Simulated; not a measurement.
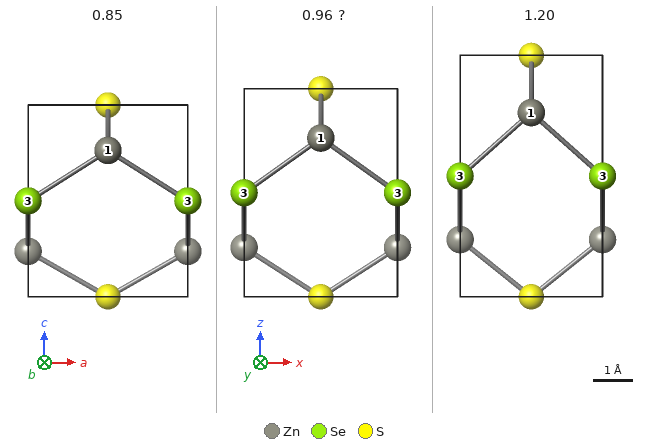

Energy scan for crystalline Zn$_{2}$SeS (P-4m2), in which the ratio of the cell's length along z to its lengths across, counted as 1 for the reference, is changed at fixed volume (a c/a path), with the atoms kept at their fractional coordinates. x, y and z are the Cartesian axes of the input. A ball-and-stick model of the cell of the calculation, seen along the b axis.

Theory: DFT LDA, scalar-relativistic, plane waves, PAW. Set-up: plane-wave cutoff 420 eV; k-point mesh 8 × 8 × 6; occupations gaussian; smearing width 0.05 eV; no spin polarisation. Energies (free energies at the smearing named) are counted from the cell as listed in its source, which wasn't relaxed.

```
axial ratio over its reference value  energy change (meV/atom)
                                0.85                      42.6
                                0.92                      12.4
                                0.96                         ?
                                1.00                       0.0
                                1.05                       4.6
                                1.10                      18.8
                                1.20                      76.1
```

**One row is withheld. What is its energy?**

A straight line between the two neighbours gives 6.2 meV/atom. A cubic through the four nearest rows (0.85, 0.92, 1.00, 1.05) gives, with Lagrange weights, (−0.0686)(42.6) + (0.5440)(12.4) + (0.6600)(0.0) + (−0.1354)(4.6) = 3.2 meV/atom. The calculation gives 3.2 meV/atom, so the cubic is right to the digits shown and the straight line 3.0 meV/atom too high, as the curve bends upwards here.

The whole profile:

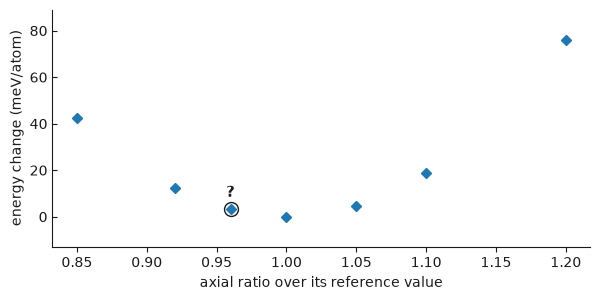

Time and hardware: 7 of the runs behind this (LDA single point; inputs of 4 atoms) took 6.6 to 7.4 s of wall time each (median 6.8 s), on one thread (processor not recorded). The program was a development build.
